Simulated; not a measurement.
Input of the run:

```yaml
crystal:
  lattice:
    - [3.1452826441, 0.0, 0.0]
    - [-1.572641322, 2.7238946718, 0.0]
    - [0.0, 0.0, 5.09689373]
  atoms:
    - { symbol: Ga, position: [0.6666666667, 0.3333333333, 0.49717421] }
    - { symbol: Al, position: [0.0, 0.0, 0.99926377] }
    - { symbol: "N", position: [0.0, 0.0, 0.62815839] }
    - { symbol: "N", position: [0.6666666667, 0.3333333333, 0.11180364] }
hamiltonian:
  xc: pbe
  pseudopotentials: { kind: paw }
kpoints:
  mp_grid: { grid: [10, 10, 5] }
  band_path:
    path:
      - [[0.0, 0.0, 0.0], [0.5, 0.0, 0.0], [0.3333333333, 0.3333333333, 0.0], [0.0, 0.0, 0.0], [0.0, 0.0, 0.5], [0.5, 0.0, 0.5], [0.3333333333, 0.3333333333, 0.5], [0.0, 0.0, 0.5]]
      - [[0.5, 0.0, 0.5], [0.5, 0.0, 0.0]]
      - [[0.3333333333, 0.3333333333, 0.0], [0.3333333333, 0.3333333333, 0.5]]
    npoints: 14
scf:
  occupations: { method: fermi_dirac, width: 0.05 }
  n_extra_bands: 10
output:
  forces: true
  stress: true
  eigenvalues: true
  fatbands: false
```

System: AlGaN2, space group P3m1, 4 atoms in the cell.

Computed with an electronic-structure code: PBE, built-in PAW, no spin polarisation, no spin-orbit coupling, 10×10×5 k mesh, 420 eV cutoff, Fermi-Dirac smearing of 0.05 eV.

Predict the main features of the band structure and density of states. The path is Γ–M–K–Γ–A–L–H–A|L–M|K–H.

The material is gapped. The gap along this path is 2.88 eV and direct: both edges lie at Γ. Two bands meet at the valence-band top at Γ: it is doubly degenerate (spin aside). The next level lies only 0.13 eV lower. The top valence band spans 2.6 eV and the lowest conduction band 3.8 eV. The direct gaps are 7.62 eV at K, 5.97 eV at L and 7.67 eV at H.

LDA, GGA and most meta-GGA functionals understate gaps. The cell is at 5 GPa in this functional. The cell comes from a database of computed structures, and whether it is the stable form of this composition wasn't checked.

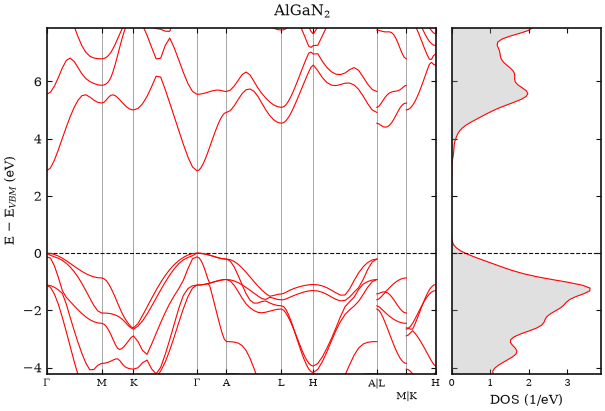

Band structure and density of states. Energies are counted from the top of the valence band. The DOS curve is built from the levels of the k mesh with Gaussians 0.55 eV wide, which also blur the band edges; ripples of that width can come from the mesh.

Cost: a run of the PBE band structure behind this (4 atoms in its input) needed 6.5 s (wall time) on one thread of Intel Xeon at 2.3 GHz, with a peak memory of 0.39 GiB. The command was `dft run input.yaml --threads 1 --pin off --max-ram 3584MiB --backend cpu --events-out ev --progress --plain --runs-dir out`. The host was shared, so the time is rough. The program was a development build.
